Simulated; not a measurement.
## Geometry relaxation, with input and output: TaN (part 1 of 2)

The run: geometry relaxation of TaN (P6₃/mmc, 4 atoms in the cell). Method and program: DFT PBE, scalar-relativistic, plane waves, PAW, no spin polarisation.

The structure derives from an entry of the Crystallography Open Database. Figures and captions count atoms from 1; the log counts them from 0 in places.

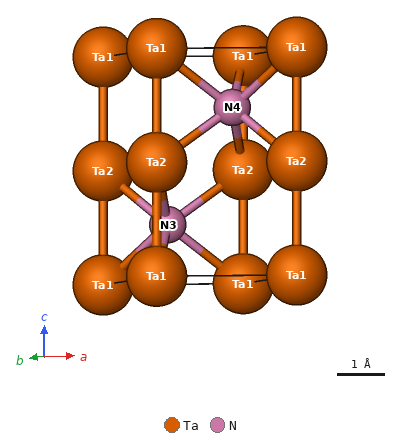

Figure 1. The input geometry (ball-and-stick view of the cell of the calculation, seen at an oblique angle; atoms are numbered from 1 in the order of the input). An atom can appear more than once, as a periodic image.

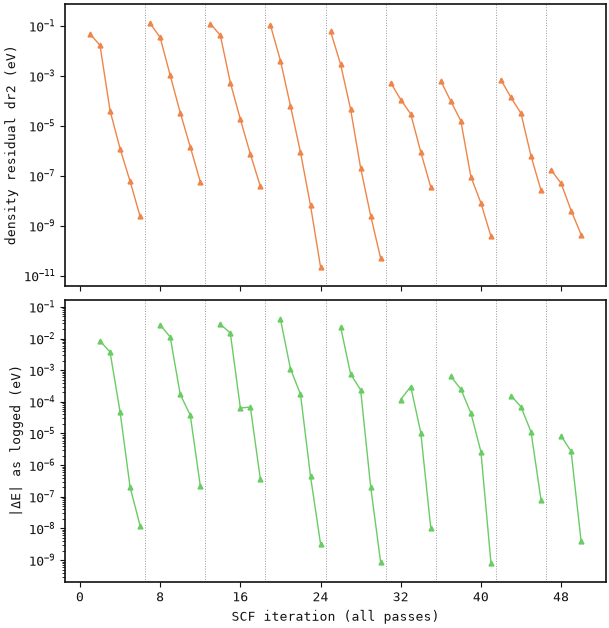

Figure 2. Convergence of the self-consistent field: density residual dr2 and size of the energy change against the SCF iteration. The dotted lines part the SCF passes of the relaxation: geometry steps, rejected trials and re-solves on a re-selected basis. The 9 passes take 4 to 6 iterations each, 50 in all.

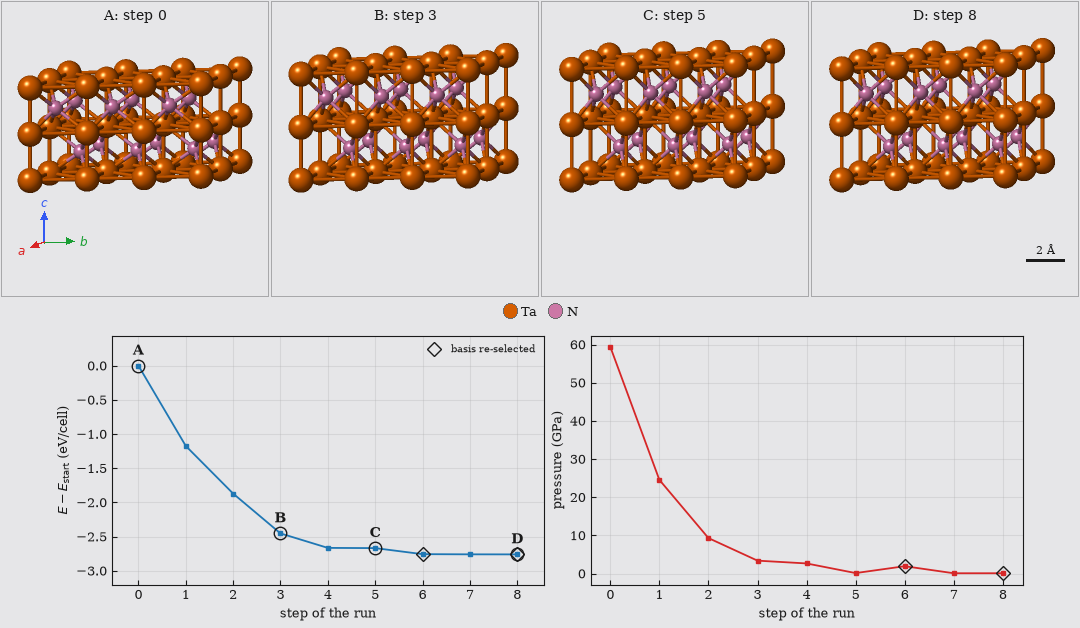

Figure 3. Frames of the relaxation (ball-and-stick view of the cell of the calculation, repeated 2 × 3 × 1, seen slightly off an axis) above the curves, on which the letters mark them (the first geometry is step 0 here and step 1 in the log).

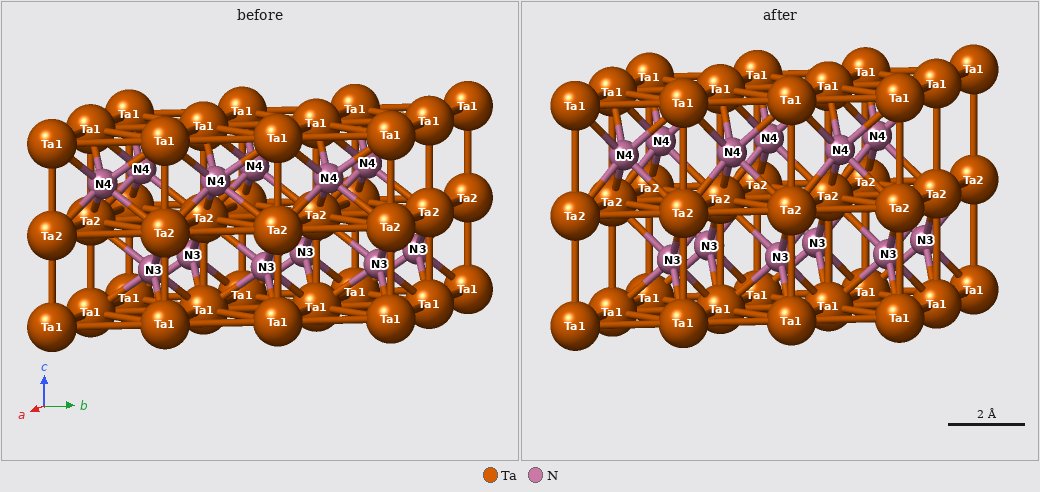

Figure 4. Before (left) and after (right) the relaxation, at one scale (ball-and-stick view of the cell of the calculation, repeated 2 × 3 × 1, seen slightly off an axis). The atoms keep their places relative to the cell (all moves are under 0.005 Å). The drawn cell changes as follows: a = b 3.048 → 2.918 Å (−4.3 %), c 4.918 → 5.906 Å (+20.1 %); the volume changes by +10.1 %. Among the contacts that change: Ta1–Ta2 2.459 → 2.953 Å, Ta1–Ta1 3.048 → 2.918 Å, Ta1–N3 2.147 → 2.240 Å. Among the angles that change: Ta1–N4–Ta2 69.9° → 82.5°, Ta1–N4–Ta1 90.5° → 81.3°, Ta1–N4–Ta2 131.6° → 135.8°. The space group stays P6_3/mmc (No. 194). After 6 geometry steps the energy has fallen by 2.759 eV per cell of the calculation. All forces vanish by symmetry, so only the cell relaxes. The pressure goes from 59.40 to 0.09 GPa. The energy change given includes the shifts at the re-selections in mid-walk, which come without any move. A last SCF at the same geometry on a re-selected plane-wave basis shifts the energy by −0.8 meV per cell of the calculation. (Atoms are counted from 1 in the order of the input.)

The input and output of the run follow.

**Input**
```yaml
crystal:
  lattice:
    - [3.0480019786, 0.0, 0.0]
    - [-1.5240009893, 2.6396471442, 0.0]
    - [0.0, 0.0, 4.918]
  atoms:
    - { symbol: Ta, position: [0.0, 0.0, 0.0] }
    - { symbol: Ta, position: [0.0, 0.0, 0.5] }
    - { symbol: "N", position: [0.3333333333, 0.6666666667, 0.25] }
    - { symbol: "N", position: [0.6666666667, 0.3333333333, 0.75] }
basis:
  ecutwfc: 420
kpoints:
  mp_grid: { grid: [6, 6, 4] }
hamiltonian:
  xc: pbe
scf:
  occupations: { method: gaussian, width: 0.1 }
output:
  forces: true
  stress: true
  eigenvalues: true
relax:
  adjacent_minimum: "off"
  f_tol: 0.05
  max_steps: 80
  cell: { stress_tol: 0.5 }
```

Command:
```bash
dft run input.yaml --threads 4 --pin off --max-ram 10240MiB --backend cpu --events-out ev --progress --plain --runs-dir out
```

**The program's output**
```
Engine: dft, x86_64-unknown-linux-gnu
Pseudopotentials: kind: paw
Pseudopotential: Ta, paw, valence charge 13, recommended cutoff 420 eV (normal), Ta.paw
Pseudopotential: N, paw, valence charge 5, recommended cutoff 420 eV (normal), N.paw
Functional definition: PBE
  parameter kappa = 0.804
  parameter beta = 0.06672455060314922
  exchange = pbe_x(kappa = kappa, mu = beta*pi^2/3)
  correlation = pbe_c(beta = beta)
Crystal: 4 atoms, lattice volume = 39.569 Å³
Basis set: ecut = 420 eV, 785 PW (Γ), exchange–correlation on 48×48×72 points (8 copies of the dense FFT grid, shifted against one another)
Bands: 22, of which v1, the nominal top of the filled ones, is band 18 counted from 1 (17 counted from 0)
Symmetry: 24 space group operations
Space group: P63/mmc (ITA 194), of the structure as read, at distance tolerance 3.4e-5 Å
k-points: 21 of 144
Non-local potential: Ta, projectors of the file, l = 0: 3, l = 1: 2, l = 2: 2, l = 3: 1
Non-local potential: N, projectors of the file, l = 0: 2, l = 1: 2, l = 2: 1
PAW form: soft (Blöchl's): semilocal exchange-correlation on the pseudo side does not see the compensation charge
PAW one-centre angular grid: Ta, 590 points (default); XC on 64 Gauss nodes
PAW one-centre angular grid: N, 110 points (default); XC on 64 Gauss nodes
Initial density: superposition of atomic densities (neutral atoms: chi_scale 0, normalization atom), corrected by the library's trained network
Initial wavefunctions: pseudopotential atomic-orbital guess
Functional: x = pbe(κ = 0.804, μ = 0.2195149727645171), c = pbe(β = 0.06672455060314922)
SCF iter   1: F=—  HF=-20633.479985 eV  |F-HF|=—  |Δ(HF+E_count)|=         —  Δρ=1.59e-2  dr2=4.84e-2  ethr=1.77e-3  ⟨swp⟩=5.6  Hψ=4604  notcnv=0  defer=6
automatic band count: the SCF goes on with 26 bands, as 22 were too few: the levels above may hold too much charge
preconditioner: auto → Kerker (q_TF=auto, 2.686 Å⁻¹)  [metal: Δε(μ)=0.051 eV  Ē_g=11.907 eV  σ=0.100 eV  W_gap=0.27  n_scr=10 (ndim 8)  ℏωp=26.4 eV  f_vac=0.000  D(μ)=2.57/eV (n_scr^D=22)]
SCF iter   2: F=—  HF=-20633.471622 eV  |F-HF|=—  |Δ(HF+E_count)|=   8.36e-3  Δρ=9.15e-3  dr2=1.65e-2  ethr=1.35e-4  ⟨swp⟩=1.0  Hψ=714  notcnv=0  defer=6
SCF iter   3: F=—  HF=-20633.467856 eV  |F-HF|=—  |Δ(HF+E_count)|=   3.77e-3  Δρ=6.06e-4  dr2=4.07e-5  ethr=4.58e-5  ⟨swp⟩=2.4  Hψ=781  notcnv=0  defer=6
SCF iter   4: F=—  HF=-20633.467905 eV  |F-HF|=—  |Δ(HF+E_count)|=   4.84e-5  Δρ=6.95e-5  dr2=1.21e-6  ethr=1.13e-7  ⟨swp⟩=2.4  Hψ=822  notcnv=0  defer=6
iter 5 did not close the SCF: its close was put off for the readings that it lacked (scf_convergence_deferred on its scf_iter line)
SCF iter   5: F=-20633.467905 eV  HF=-20633.467905 eV  |F-HF|=4.69e-9  |Δ(HF+E_count)|=   2.00e-7  Δρ=1.54e-5  dr2=5.99e-8  ethr=3.36e-9  ⟨swp⟩=2.5  Hψ=762  notcnv=0  defer=6
SCF iter   6: F=-20633.467905 eV  HF=-20633.467905 eV  |F-HF|=1.09e-11  |Δ(HF+E_count)|=   1.21e-8  Δρ=2.64e-6  dr2=2.35e-9  ethr=1.66e-10  ⟨swp⟩=6.0  Hψ=2094  notcnv=0
SCF 1 converged in 6 iterations: F = -20633.467905 eV  dr2 = 2.35e-9
  greatest PAW one-centre occupation: 0.999 electrons in one spin orbital (limit 2), on the Ta atom at site 1 (counted from 0), in its partial waves of l = 0
relax step   1: F+E_penalty+E_count = -20633.46790510 eV  Δ(F+E_penalty+E_count) = +0.000e0 eV  max|allowed force component| = 2.035e-16 eV/Å  Δτ_max = 0.0000 Å  P = +59.399 GPa  Ω = 39.569 Å³  (6 SCF iters, dr2 threshold 1.00e-7 eV, accepted)
Crystal: 4 atoms, lattice volume = 42.193 Å³
Basis set: ecut = 420 eV, 809 PW (Γ), exchange–correlation on 48×48×72 points (8 copies of the dense FFT grid, shifted against one another)
Bands: 26, of which v1, the nominal top of the filled ones, is band 18 counted from 1 (17 counted from 0)
Initial density: handed on by an earlier stage of this run
Initial wavefunctions: those handed on with the density
iter 1 solved again at ethr=3.42e-4 eV; its pass at ethr=3.10e-3 eV (dr2=1.23e-1 eV) is discarded
SCF iter   1: F=—  HF=-20634.680253 eV  |F-HF|=—  |Δ(HF+E_count)|=         —  Δρ=1.66e-2  dr2=1.26e-1  ethr=3.42e-4  ⟨swp⟩=1.1  Hψ=2866  notcnv=0
preconditioner: auto → Kerker (q_TF=auto, 2.657 Å⁻¹)  [metal: Δε(μ)=0.056 eV  Ē_g=11.266 eV  σ=0.100 eV  W_gap=0.31  n_scr=22 (ndim 8)  ℏωp=25.6 eV  f_vac=0.000  D(μ)=2.97/eV (n_scr^D=34)]
SCF iter   2: F=—  HF=-20634.653244 eV  |F-HF|=—  |Δ(HF+E_count)|=   2.70e-2  Δρ=8.21e-3  dr2=3.44e-2  ethr=3.42e-4  ⟨swp⟩=1.0  Hψ=551  notcnv=0
SCF iter   3: F=—  HF=-20634.642062 eV  |F-HF|=—  |Δ(HF+E_count)|=   1.12e-2  Δρ=1.47e-3  dr2=1.05e-3  ethr=9.55e-5  ⟨swp⟩=2.4  Hψ=729  notcnv=0
SCF iter   4: F=—  HF=-20634.641889 eV  |F-HF|=—  |Δ(HF+E_count)|=   1.72e-4  Δρ=3.44e-4  dr2=3.37e-5  ethr=2.91e-6  ⟨swp⟩=2.5  Hψ=825  notcnv=0
SCF iter   5: F=—  HF=-20634.641928 eV  |F-HF|=—  |Δ(HF+E_count)|=   3.82e-5  Δρ=6.00e-5  dr2=1.45e-6  ethr=9.37e-8  ⟨swp⟩=2.2  Hψ=717  notcnv=0
SCF iter   6: F=-20634.641928 eV  HF=-20634.641928 eV  |F-HF|=1.04e-8  |Δ(HF+E_count)|=   2.26e-7  Δρ=1.13e-5  dr2=5.81e-8  ethr=1.11e-9  ⟨swp⟩=5.4  Hψ=2114  notcnv=0
SCF 2 converged in 6 iterations: F = -20634.641928 eV  dr2 = 5.81e-8
relax step   2: F+E_penalty+E_count = -20634.64192774 eV  Δ(F+E_penalty+E_count) = -1.174e0 eV  max|allowed force component| = 5.089e-17 eV/Å  Δτ_max = 0.0000 Å  P = +24.552 GPa  Ω = 42.193 Å³  energy of the carried Pulay correction = -8.848e-3 eV  (6 SCF iters, dr2 threshold 4.00e-7 eV, accepted)
Crystal: 4 atoms, lattice volume = 43.315 Å³
Basis set: ecut = 420 eV, 859 PW (Γ), exchange–correlation on 48×48×72 points (8 copies of the dense FFT grid, shifted against one another)
iter 1 solved again at ethr=3.38e-4 eV; its pass at ethr=3.10e-3 eV (dr2=1.22e-1 eV) is discarded
SCF iter   1: F=—  HF=-20635.382033 eV  |F-HF|=—  |Δ(HF+E_count)|=         —  Δρ=1.56e-2  dr2=1.23e-1  ethr=3.38e-4  ⟨swp⟩=1.1  Hψ=3005  notcnv=0
preconditioner: auto → Kerker (q_TF=auto, 2.645 Å⁻¹)  [metal: Δε(μ)=0.044 eV  Ē_g=11.021 eV  σ=0.100 eV  W_gap=0.24  n_scr=10 (ndim 8)  ℏωp=25.2 eV  f_vac=0.000  D(μ)=2.79/eV (n_scr^D=34)]
SCF iter   2: F=—  HF=-20635.353646 eV  |F-HF|=—  |Δ(HF+E_count)|=   2.84e-2  Δρ=8.77e-3  dr2=4.23e-2  ethr=3.38e-4  ⟨swp⟩=1.0  Hψ=546  notcnv=0
SCF iter   3: F=—  HF=-20635.338737 eV  |F-HF|=—  |Δ(HF+E_count)|=   1.49e-2  Δρ=1.21e-3  dr2=5.38e-4  ethr=1.18e-4  ⟨swp⟩=2.8  Hψ=920  notcnv=0
SCF iter   4: F=—  HF=-20635.338673 eV  |F-HF|=—  |Δ(HF+E_count)|=   6.40e-5  Δρ=2.63e-4  dr2=1.84e-5  ethr=1.49e-6  ⟨swp⟩=2.3  Hψ=757  notcnv=0
SCF iter   5: F=—  HF=-20635.338605 eV  |F-HF|=—  |Δ(HF+E_count)|=   6.83e-5  Δρ=4.50e-5  dr2=7.34e-7  ethr=5.10e-8  ⟨swp⟩=2.1  Hψ=832  notcnv=0
SCF iter   6: F=-20635.338605 eV  HF=-20635.338605 eV  |F-HF|=7.20e-10  |Δ(HF+E_count)|=   3.52e-7  Δρ=9.15e-6  dr2=3.76e-8  ethr=1.11e-9  ⟨swp⟩=5.2  Hψ=2090  notcnv=0
SCF 3 converged in 6 iterations: F = -20635.338605 eV  dr2 = 3.76e-8
relax step   3: F+E_penalty+E_count = -20635.33860522 eV  Δ(F+E_penalty+E_count) = -6.967e-1 eV  max|allowed force component| = 9.252e-17 eV/Å  Δτ_max = 0.0000 Å  P = +9.300 GPa  Ω = 43.315 Å³  energy of the carried Pulay correction = -1.243e-2 eV  (6 SCF iters, dr2 threshold 4.00e-7 eV, accepted)
Crystal: 4 atoms, lattice volume = 43.394 Å³
Basis set: ecut = 420 eV, 835 PW (Γ), exchange–correlation on 48×48×72 points (8 copies of the dense FFT grid, shifted against one another)
iter 1 solved again at ethr=2.94e-4 eV; its pass at ethr=3.10e-3 eV (dr2=1.06e-1 eV) is discarded
SCF iter   1: F=—  HF=-20635.963717 eV  |F-HF|=—  |Δ(HF+E_count)|=         —  Δρ=1.39e-2  dr2=1.07e-1  ethr=2.94e-4  ⟨swp⟩=1.2  Hψ=3023  notcnv=0
preconditioner: auto → none  [insulator: Δε(μ)=0.140 eV  Ē_g=10.988 eV  σ=0.100 eV  W_gap=0.67  n_scr=10 (ndim 8)  ℏωp=25.2 eV  f_vac=0.000  D(μ)=1.36/eV (n_scr^D=4)  ε∞_Penn≈6.3]
SCF iter   2: F=—  HF=-20635.922381 eV  |F-HF|=—  |Δ(HF+E_count)|=   4.13e-2  Δρ=3.12e-3  dr2=4.06e-3  ethr=2.94e-4  ⟨swp⟩=2.8  Hψ=919  notcnv=0
SCF iter   3: F=—  HF=-20635.921278 eV  |F-HF|=—  |Δ(HF+E_count)|=   1.10e-3  Δρ=6.88e-4  dr2=6.30e-5  ethr=1.13e-5  ⟨swp⟩=2.5  Hψ=881  notcnv=0
SCF iter   4: F=—  HF=-20635.921105 eV  |F-HF|=—  |Δ(HF+E_count)|=   1.74e-4  Δρ=7.28e-5  dr2=8.72e-7  ethr=1.75e-7  ⟨swp⟩=2.3  Hψ=858  notcnv=0
iter 5 did not close the SCF: its close was put off for the readings that it lacked (scf_convergence_deferred on its scf_iter line)
SCF iter   5: F=-20635.921105 eV  HF=-20635.921105 eV  |F-HF|=2.33e-9  |Δ(HF+E_count)|=   4.45e-7  Δρ=5.97e-6  dr2=6.46e-9  ethr=2.42e-9  ⟨swp⟩=2.7  Hψ=907  notcnv=0
SCF iter   6: F=-20635.921105 eV  HF=-20635.921105 eV  |F-HF|=3.64e-12  |Δ(HF+E_count)|=   3.30e-9  Δρ=3.10e-7  dr2=2.24e-11  ethr=1.79e-11  ⟨swp⟩=1.4  Hψ=1508  notcnv=0
SCF 4 converged in 6 iterations: F = -20635.921105 eV  dr2 = 2.24e-11
relax step   4: F+E_penalty+E_count = -20635.92110496 eV  Δ(F+E_penalty+E_count) = -5.825e-1 eV  max|allowed force component| = 4.533e-16 eV/Å  Δτ_max = 0.0000 Å  P = +3.386 GPa  Ω = 43.394 Å³  energy of the carried Pulay correction = -1.262e-2 eV  (6 SCF iters, dr2 threshold 4.00e-7 eV, accepted)
Crystal: 4 atoms, lattice volume = 43.008 Å³
iter 1 solved again at ethr=1.68e-4 eV; its pass at ethr=3.10e-3 eV (dr2=6.04e-2 eV) is discarded
SCF iter   1: F=—  HF=-20636.157699 eV  |F-HF|=—  |Δ(HF+E_count)|=         —  Δρ=1.09e-2  dr2=6.11e-2  ethr=1.68e-4  ⟨swp⟩=1.2  Hψ=3086  notcnv=0
preconditioner: auto → none  [insulator: Δε(μ)=0.183 eV  Ē_g=10.994 eV  σ=0.100 eV  W_gap=0.53  n_scr=10 (ndim 8)  ℏωp=25.3 eV  f_vac=0.000  D(μ)=1.72/eV (n_scr^D=10)  ε∞_Penn≈6.3]
SCF iter   2: F=—  HF=-20636.134079 eV  |F-HF|=—  |Δ(HF+E_count)|=   2.36e-2  Δρ=2.91e-3  dr2=2.92e-3  ethr=1.68e-4  ⟨swp⟩=2.8  Hψ=890  notcnv=0
SCF iter   3: F=—  HF=-20636.133320 eV  |F-HF|=—  |Δ(HF+E_count)|=   7.59e-4  Δρ=6.45e-4  dr2=4.59e-5  ethr=8.12e-6  ⟨swp⟩=2.7  Hψ=873  notcnv=0
SCF iter   4: F=—  HF=-20636.133081 eV  |F-HF|=—  |Δ(HF+E_count)|=   2.38e-4  Δρ=4.25e-5  dr2=2.08e-7  ethr=1.11e-9  ⟨swp⟩=4.7  Hψ=2792  notcnv=0
iter 5 did not close the SCF: its close was put off for the readings that it lacked (scf_convergence_deferred on its scf_iter line)
SCF iter   5: F=-20636.133082 eV  HF=-20636.133082 eV  |F-HF|=5.68e-10  |Δ(HF+E_count)|=   2.09e-7  Δρ=3.69e-6  dr2=2.54e-9  ethr=5.77e-10  ⟨swp⟩=2.3  Hψ=749  notcnv=0
SCF iter   6: F=-20636.133082 eV  HF=-20636.133082 eV  |F-HF|=1.82e-11  |Δ(HF+E_count)|=  8.44e-10  Δρ=4.26e-7  dr2=4.92e-11  ethr=7.07e-12  ⟨swp⟩=1.0  Hψ=1477  notcnv=0
SCF 5 converged in 6 iterations: F = -20636.133082 eV  dr2 = 4.92e-11
relax step   5: F+E_penalty+E_count = -20636.13308159 eV  Δ(F+E_penalty+E_count) = -2.120e-1 eV  max|allowed force component| = 4.441e-16 eV/Å  Δτ_max = 0.0000 Å  P = +2.654 GPa  Ω = 43.008 Å³  energy of the carried Pulay correction = -1.133e-2 eV  (6 SCF iters, dr2 threshold 4.00e-7 eV, accepted)
Crystal: 4 atoms, lattice volume = 43.342 Å³
iter 1 solved again at ethr=1.46e-6 eV; its pass at ethr=3.10e-3 eV (dr2=5.27e-4 eV) is discarded
```
